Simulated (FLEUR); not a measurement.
## A series of single points on MgS

System: MgS (2 atoms in the cell).
Method: Kohn-Sham DFT of a periodic cell, LDA, all-electron, no spin polarisation (FLEUR MaX-R8.1 (later development tree)).

The 5 runs differ only in the geometry, by an even scaling of the cell at fixed fractional positions. The structure derives from an entry of the Crystallography Open Database.

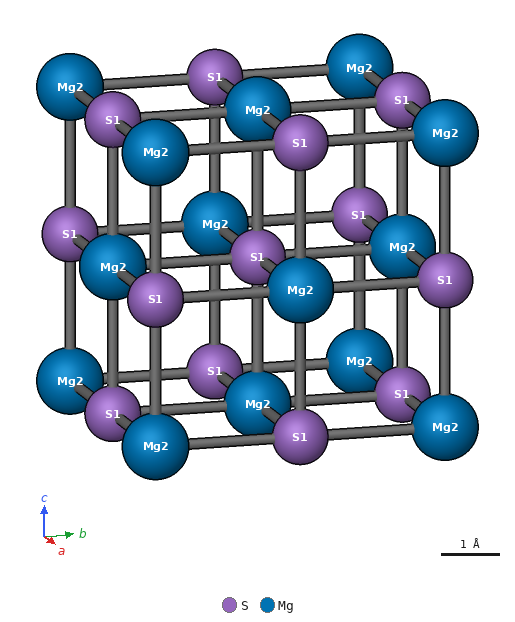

Figure 1. The structure of run 3 (ball-and-stick view of the cell 4 times as large as that of the calculation, set on its symmetry axes, seen slightly off an axis; atoms are numbered from 1 in the order of the input).

**Input of run 3**
```
<?xml version="1.0" encoding="UTF-8" standalone="no"?>
<fleurInput fleurInputVersion="0.39">
   <comment>
      MgS                                                                                                 
   </comment>
   <calculationSetup>
      <cutoffs Kmax="4.43" Gmax="13.7" GmaxXC="13.7" numbands="0"/>
      <scfLoop itmax="60" minDistance="0.00001" maxIterBroyd="15" imix="Anderson" alpha="0.05" precondParam="0.0" spinf="2.0" sdNocoIR="T"/>
      <coreElectrons ctail="T" frcor="F" kcrel="0" coretail_lmax="0"/>
      <xcFunctional name="vwn" relativisticCorrections="F"/>
      <magnetism jspins="1"/>
      <soc l_soc="F" theta="0.0" phi="0.0" spav="F"/>
      <expertModes spex="0" secvar="F"/>
      <geometryOptimization l_f="F" forcealpha="1.0" forcemix="BFGS" epsdisp="0.00001" epsforce="0.00001"/>
      <ldaU l_linMix="F" mixParam="0.05" spinf="1.0"/>
   </calculationSetup>
   <cell>
      <bzIntegration valenceElectrons="16.0" mode="hist" fermiSmearingEnergy="0.00183747">
         <kPointListSelection listName="default-1"/>
         <!-- k-points included here -->
         <xi:include xmlns:xi="http://www.w3.org/2001/XInclude" href="kpts.xml"> </xi:include>
      </bzIntegration>
      <!-- symmetry operations included here -->
      <xi:include xmlns:xi="http://www.w3.org/2001/XInclude" href="sym.xml"> </xi:include>
      <bulkLattice scale="1.0000000000">
         <bravaisMatrix>
            <row-1>    0.0000000000000000     4.9164059720655890     4.9164059720655890</row-1>
            <row-2>    4.9164059720655890     0.0000000000000000     4.9164059720655890</row-2>
            <row-3>    4.9164059720655890     4.9164059720655890     0.0000000000000000</row-3>
         </bravaisMatrix>
      </bulkLattice>
   </cell>
   <atomSpecies>
      <species name="Sulfur (S)" element="S" atomicNumber="16">
         <mtSphere radius="2.21" gridPoints="753" logIncrement="0.016"/>
         <atomicCutoffs lmax="9" lnonsphr="7"/>
         <electronConfig flipSpins="F">
            <coreConfig>(1s1/2) (2s1/2) (2p1/2) (2p3/2)</coreConfig>
            <valenceConfig>(3s1/2) (3p1/2) (3p3/2)</valenceConfig>
            <stateOccupation state="(3p1/2)" spinUp="0.666667" spinDown="0.666667"/>
            <stateOccupation state="(3p3/2)" spinUp="1.333333" spinDown="1.333333"/>
         </electronConfig>
         <energyParameters s="3" p="3" d="3" f="4"/>
         <lo type="SCLO" l="0" n="3" eDeriv="2"/>
         <lo type="SCLO" l="1" n="3" eDeriv="2"/>
         <lo type="SCLO" l="2" n="3" eDeriv="2"/>
         <lo type="SCLO" l="3" n="4" eDeriv="2"/>
      </species>
      <species name="Magnesium (Mg)" element="Mg" atomicNumber="12">
         <mtSphere radius="2.21" gridPoints="753" logIncrement="0.015"/>
         <atomicCutoffs lmax="9" lnonsphr="7"/>
         <electronConfig flipSpins="F">
            <coreConfig>(1s1/2)</coreConfig>
            <valenceConfig>(2s1/2) (2p1/2) (2p3/2) (3s1/2)</valenceConfig>
         </electronConfig>
         <energyParameters s="3" p="2" d="3" f="4"/>
         <lo type="SCLO" l="0" n="2" eDeriv="0"/>
         <lo type="HELO" l="1" n="3" eDeriv="0"/>
         <lo type="HELO" l="1" n="3" eDeriv="1"/>
         <lo type="SCLO" l="2" n="3" eDeriv="2"/>
         <lo type="SCLO" l="3" n="4" eDeriv="2"/>
      </species>
   </atomSpecies>
   <atomGroups>
      <atomGroup species="Sulfur (S)">
         <relPos label="                   1">1.000/2.000 1.000/2.000 1.000/2.000</relPos>
         <force calculate="T" relaxXYZ="TTT"/>
      </atomGroup>
      <atomGroup species="Magnesium (Mg)">
         <relPos label="                   2">.0000000000 .0000000000 .0000000000</relPos>
         <force calculate="T" relaxXYZ="TTT"/>
      </atomGroup>
   </atomGroups>
   <output dos="F" band="F" slice="F">
      <checks vchk="F" cdinf="F"/>
      <bandDOS minEnergy="-.5*Htr" maxEnergy="0.5*Htr" sigma="0.015" storeEVData="T"/>
      <vacuumDOS vacdos="F" integ="F" star="F" nstars="0" locx1="0.0" locy1="0.0" locx2="0.0" locy2="0.0" nstm="0" tworkf="0.0"/>
      <unfoldingBand unfoldBand="F" supercellX="1" supercellY="1" supercellZ="1"/>
      <plotting iplot="0" polar="F">
         <plot TwoD="T" vec1="  1.0  0.0  0.0" vec2="  0.0  1.0  0.0" vec3="  0.0  0.0  1.0" zero="  0.0  0.0  0.0" file="plot"/>
      </plotting>
      <chargeDensitySlicing numkpt="0" minEigenval="0.0" maxEigenval="0.0" nnne="0" pallst="F"/>
      <specialOutput eonly="F"/>
      <moessbauerParams electricFieldGradient="T" isomerShift="T" coreHyperfine="T" valenceHyperfine="T"/>
      <magneticCircularDichroism mcd="F" energyLo="-10.0" energyUp="0.0"/>
   </output>
  <!-- We include the file relax.xml here to enable relaxations (see documentation) -->
  <xi:include xmlns:xi="http://www.w3.org/2001/XInclude" href="relax.xml"> <xi:fallback/> </xi:include>
</fleurInput>
```

Command:
```bash
inpgen -f crystal.txt -profile fastHighL; fleur_MPI
```

Run 4 has the same physical settings and fractional positions; its lattice vectors (Å) are:
```
   0.000000    2.635886    2.635886
   2.635886    0.000000    2.635886
   2.635886    2.635886    0.000000
```

**Results, with one run withheld**

```tsv
run	volume per atom (Å³)	free energy per atom, from the lowest run given (meV)	gap on the mesh (eV)
1	16.553	1.50	2.82
2	16.905	0.00	2.78
3	17.609	7.97	2.69
4	18.314	?	?
5	18.666	42.16	2.57
```

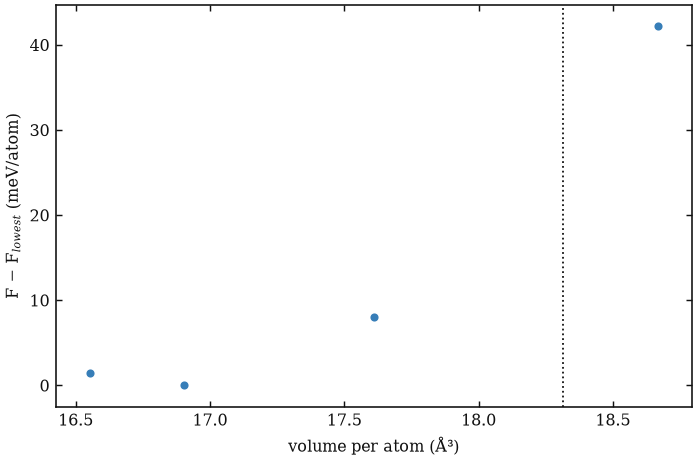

Figure 2. Free energy per atom of the runs given; the dotted line marks run 4.

Estimate the energy of run 4 from the others.

A quadratic polynomial in V^(−2/3) (the Birch–Murnaghan form), fitted to the 4 runs given, misses them by at most 0.01 meV per atom. With x = V^(−2/3) − 0.14891 Å⁻², it reads F = 4.2474 − 2691 x + 4.2468e+05 x² (meV per atom). At run 4 it gives 28.20 meV per atom, and the run itself gives 28.19. The fit has its minimum at 16.862 Å³ per atom, where V d²F/dV² gives 83 GPa: the bulk modulus at this level, since symmetry fixes the shape and the positions. The gap on the mesh goes, without turning, from 2.82 eV in run 1 to 2.57 eV in run 5; run 4 has 2.61 eV. These are gaps of this functional on this mesh, which can miss the band edges; they aren't the measured gap.

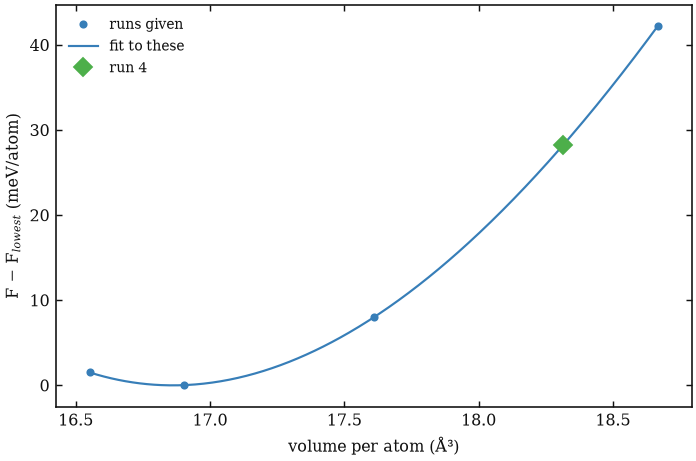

Figure 3. The fit and the withheld run.

**Output (run 4)**
```
Welcome to FLEUR        (www.flapw.de)
      MaX-Release 8.1          (www.max-centre.eu)

 ========== k-point set info ==========
 Selected k-point list: default-1
 k-point list type: mesh
 9 x 9 x 9
 Number of k points: 35

 ------------Calculation Setup---------------------------
 Number of MPI-tasks      :            1
 Number of PE/node        :            1
 Number of OMP-threads    :            1
 Most efficient MPI parallelization for:
           1           5           7          35
 Additional eigenvalue parallelization possible
 Number of basis functions:          445
 Approximate size of matrices (H+S) per k-point:         0.003 GB
 --------------------------------------------------------

 Iteration:     1   Distance:       7.45555872 me/bohr^3

 Iteration:     2   Distance:       6.70356353 me/bohr^3

 Iteration:     3   Distance:       2.76693815 me/bohr^3

 Iteration:     4   Distance:       0.95205015 me/bohr^3

 Iteration:     5   Distance:       0.49157353 me/bohr^3

 Iteration:     6   Distance:       0.07305789 me/bohr^3

 Iteration:     7   Distance:       0.04407828 me/bohr^3

 Iteration:     8   Distance:       0.00381968 me/bohr^3

 Iteration:     9   Distance:       0.00369028 me/bohr^3

 Iteration:    10   Distance:       0.00120894 me/bohr^3

 Iteration:    11   Distance:       0.00005392 me/bohr^3

 Iteration:    12   Distance:       0.00005320 me/bohr^3

 Iteration:    13   Distance:       0.00000236 me/bohr^3

 ********************************************************************
 Run finished successfully
 Stop message:
   all done
 ********************************************************************
```

Run times: 5 timed runs behind this (LDA equation of state; inputs of 2 atoms) took 21 to 26 s of wall time each (median 24 s), on one thread of Arm Neoverse V1. The hosts were shared with other jobs, which can slow a run.
